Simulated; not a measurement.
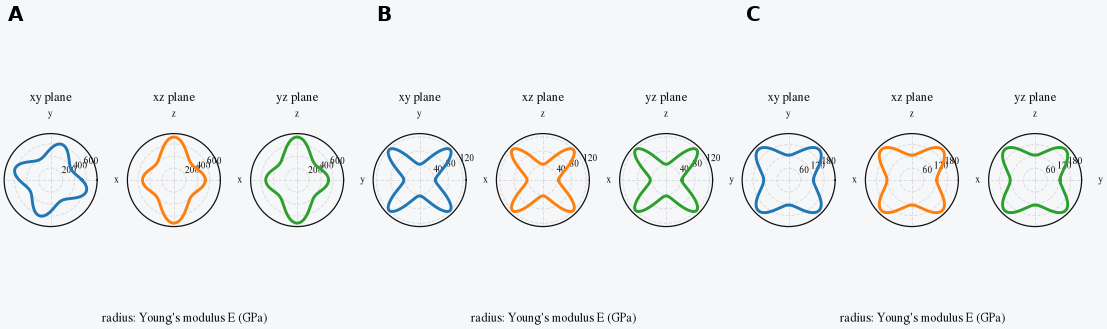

Each panel shows the Young's modulus as a function of direction in the xy, xz and yz planes for one of these solids: CuPd, Pm-3m (No. 221), 13.0 Å³/atom, ions relaxed; ScAl₃N₄, P-43m (No. 215), 11.4 Å³/atom, ions relaxed; Ta₄N₅, I4/m (No. 87), 11.0 Å³/atom, ions relaxed.

Calculation: elastic stress-strain coefficients at zero temperature from small strains of the given cell, Voigt order xx yy zz yz xz xy, Cartesian axes of the cell vectors; plane waves with PAW datasets, Γ-centred k mesh. Level: PBEsol, no spin polarisation.

> Which panel belongs to which solid?

A is Ta₄N₅ (E along x, y, z: 523, 523, 717 GPa); B is CuPd (E along x, y, z: 44, 44, 44 GPa); C is ScAl₃N₄ (E along x, y, z: 126, 126, 126 GPa).

For CuPd, limits of the calculation: metal sensitive to the k mesh.

For Ta₄N₅, limits of the calculation: metal sensitive to the k mesh; no spin polarisation, a magnetic state may lie lower.

Run times: 3 timed runs behind this (PBEsol elastic-constant; inputs of 2 to 9 atoms) took 86 s to 19 min of wall time each, on 1 to 4 threads of various Arm Neoverse and Intel Xeon processors. The hosts were shared, so the times are rough. The program was a development build.
